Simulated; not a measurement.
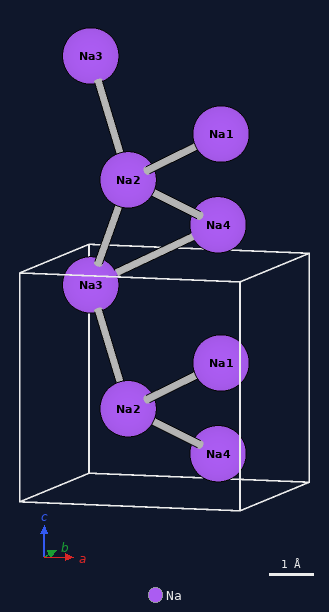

Reference structure: a symmetric starting cell of Na (made from another compound by putting Na in place of Li). A ball-and-stick model of the cell of the calculation, repeated 1 × 1 × 2 with one cell outlined, seen slightly off an axis.

The calculation used DFT PBE, scalar-relativistic, plane waves, PAW. Settings: plane-wave cutoff 420 eV; k-point mesh 8 × 8 × 8; occupations gaussian; smearing width 0.1 eV; no spin polarisation.

Now this is done to it. All lengths are scaled by −0.6 % (volume −1.9 %) and atoms are displaced by 0.18 Å relative to the cell: Na2 0.18 Å along [−1 −1 −1]. No relaxation follows. The starting cell wasn't computed here and needn't be at equilibrium, so the pressure needn't be due to the change alone.

What does the calculation give for the changed structure?

Some distances before and after: Na–Na 3.214 → 3.206 Å. The space group stays P2_13 (No. 198). The pressure is 1.5 GPa (not all of it need come from the change, since the unchanged cell can be under pressure at this level too). The largest forces, 0.15 eV/Å, act on Na1, Na2, Na3 and Na4; on Na4 it points along [1 −1 1]. The forces point along the displacements, not back (cosine 1.00).

Drawn alike, the variant:

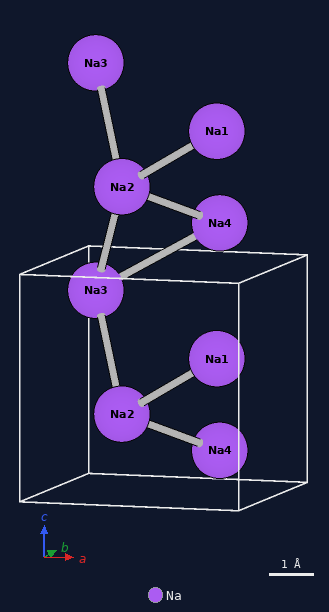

Time and hardware: the PBE single point behind this (4 atoms in its input) needed 19 s of wall time on one thread (processor not recorded). Launch command: `dft run input.yaml --threads 1 --pin off --max-ram 1331MiB --backend cpu --events-out ev --progress --plain --runs-dir out`. The program was a development build.
